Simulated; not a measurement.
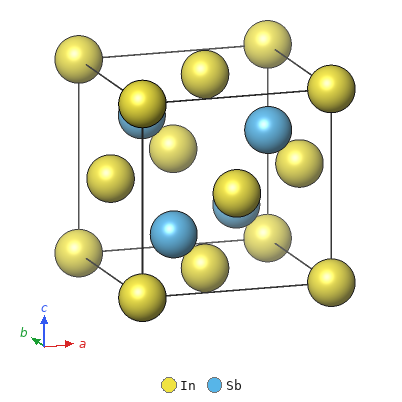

Crystal structure, spheres-only style, seen slightly off an axis. One conventional unit cell is framed, with atoms on its boundary repeated.

Give a description of the structure.

The structure is one of InSb. It is face-centred cubic, space group F-43m (No. 216). In terms of structure types, this is zinc blende (sphalerite type). The cell has 8 atoms, namely 4 In, 4 Sb. Each In atom has four Sb in a tetrahedral arrangement around it. Around each Sb lie four In in a tetrahedral arrangement.

The structure comes from a structure as deposited in the Crystallography Open Database. The cell was then strained or its atoms displaced on purpose. A calculation with the program used it as input.

The PBE phonon run behind this took 20 s of wall time on one thread of AMD EPYC 9R45 (Zen 5), with a peak memory of 0.95 GiB. The host was shared, and the program was a development build.
